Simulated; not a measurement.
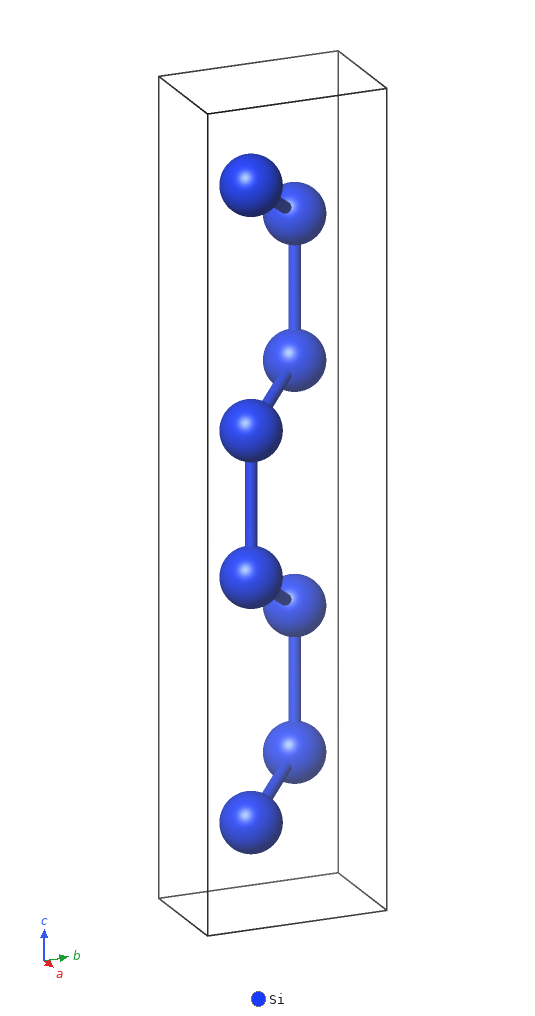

The crystal in a ball-and-stick representation, seen slightly off an axis. The frame is the conventional unit cell; atoms at its boundary are shown with their periodic copies.

Bonds shown: Si–Si up to 2.58 Å (cut-off distances).

What is the cell content?

8 (silicon), counting shared atoms by their share.

Identify the Bravais lattice.

Primitive hexagonal.

Which space group does it belong to?

P-6m2 (No. 187), with Si on 2i, Si on 2h, Si on 2h and Si on 2i.

In how many dimensions do the bonds extend?

The contacts within bonding distance build Si layers parallel to (001).

Origin of the cell: a structure based on an entry of the Materials Project, from which, or from its relaxed cell, a slab was cut. Earlier steps of the study, as a rule a relaxation of our own, may have changed the cell and positions, so they can lie some per cent off the listed ones. A calculation with the program used it as input.

At this level of theory the run's own cell isn't at rest (forces up to 1.3 eV/Å), so its distances can differ from those at equilibrium, the more so the softer the solid.

Time and hardware: the PBE single point behind this (8 atoms in its input) needed 4.3 s of wall time on one thread of Intel Xeon Platinum 8488C (Sapphire Rapids), with a peak memory of 0.4 GiB. The host was shared, and the program was a development build.
